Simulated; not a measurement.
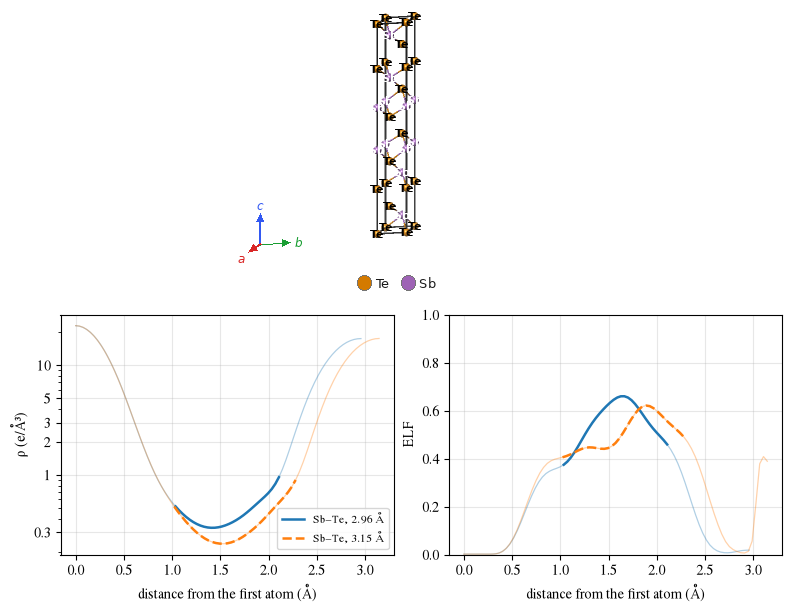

Sb₂Te₃. Valence electron density and electron localisation function along straight lines between neighbouring atoms. Thin, pale parts lie inside the atomic spheres. The structure is drawn too.

Space group R-3m; not relaxed (largest force 0.4 eV/Å); computed pressure about 4 GPa in this cell.

All numbers below come from an electronic-structure code, the program Kohn-Sham DFT of a periodic cell, PBE, built-in PAW.

Core electrons are frozen (PAW), and the valence fields are smoothed inside the atomic spheres.

Input

```
crystal:
  lattice:
    - [2.117690844, 1.2226493788, 10.0845259111]
    - [-2.117690844, 1.2226493788, 10.0845259111]
    - [0.0, -2.4452987577, 10.0845259111]
  atoms:
    - { symbol: Te, position: [0.0, 0.0, 0.0] }
    - { symbol: Te, position: [0.2128, 0.2128, 0.2128] }
    - { symbol: Te, position: [0.7872, 0.7872, 0.7872] }
    - { symbol: Sb, position: [0.6012, 0.6012, 0.6012] }
    - { symbol: Sb, position: [0.3988, 0.3988, 0.3988] }
hamiltonian:
  xc: pbe
  pseudopotentials: { kind: paw }
kpoints:
  mp_grid: { grid: [7, 7, 7] }
scf:
  occupations: { method: fermi_dirac, width: 0.05 }
output:
  forces: true
  stress: true
  eigenvalues: true
  write_density: true
  write_potential: true
  elf: true
  volumetric_format: npy
```

Run with:

```sh
dft run input.yaml --threads 2 --pin off --max-ram 5120MiB --backend cpu --events-out ev --progress --plain --runs-dir out
```

Below, planes, directions and counts refer to the conventional cell (a = 4.24 Å, b = 4.24 Å, c = 30.25 Å, α = 90.00°, β = 90.00°, γ = 120.00°).

Question: What can be read from the curves?

Answer: Sb–Te (2.96 Å): ρ is about 0.33 e/Å³ halfway; the ELF peaks at about 0.65 in the valence shell of Te, 1.3 Å from its nucleus, and is about 0.60 at the midpoint.
Sb–Te (3.15 Å): ρ is about 0.24 e/Å³ halfway; the ELF peaks at about 0.60 in the valence shell of Te, 1.3 Å from its nucleus, and is about 0.45 at the midpoint.
